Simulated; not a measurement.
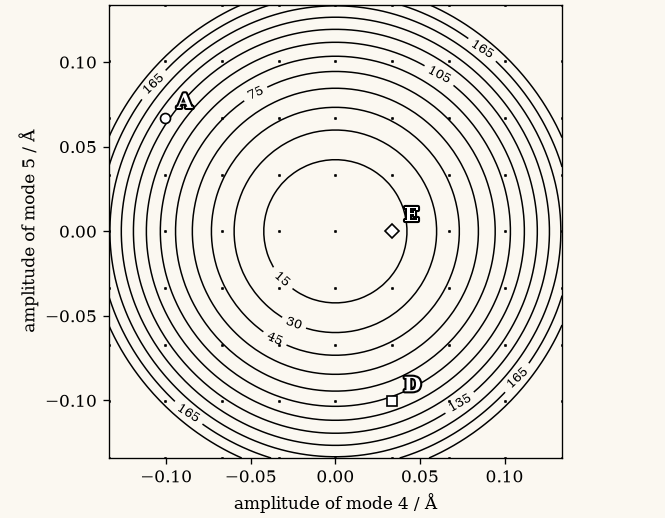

TiZn (Pm-3m, No. 221; 2 atoms in the cell). The energy is mapped over two normal modes frozen in (zone-centre modes of the 2-atom cell of this scan). Coordinates scanned: (1) amplitude of mode 4 (234 cm⁻¹), largest displacement; (2) amplitude of mode 5 (234 cm⁻¹), largest displacement. Nothing is relaxed (the cell and all other modes fixed). Grid: 9 × 9 points; 15 points were computed and 66 follow by symmetry. Points are written as (first, second). Energies: meV per cell, counted from the lowest grid point. These are results of DFT r2SCAN, scalar-relativistic, plane waves, PAW, not measurements. Settings: cutoff 520 eV, k-mesh 14×14×14, gaussian smearing 0.15 eV, no spin polarisation.

The picture shows contour lines labelled in meV (none above 180), dots at the grid points, lettered points. Between grid points the surface is interpolated.

Question: Is E the lowest point of the computed grid?

Answer: No. E lies 9 meV above the lowest grid point, which is at (0.000 Å, 0.000 Å).

Question: Rank the lettered points by energy, lowest first.

Answer: E (9 meV), D (95 meV), A (125 meV).

Question: What kind of point is each of A, D: minimum, saddle, maximum or slope?

Answer: A: on a slope; D: on a slope. (In these two coordinates alone; a stationary point may lie a little off the grid point.)

Run time: the run behind this (2 atoms in its input) took 15 min of wall time on one thread of AMD EPYC 7R43 (Zen 3). The command was `dft run input.yaml --threads 1 --pin off --max-ram 2048MiB --backend cpu --events-out ev --progress --plain --runs-dir out`. The host was shared, so the time is rough. The program was a development build.
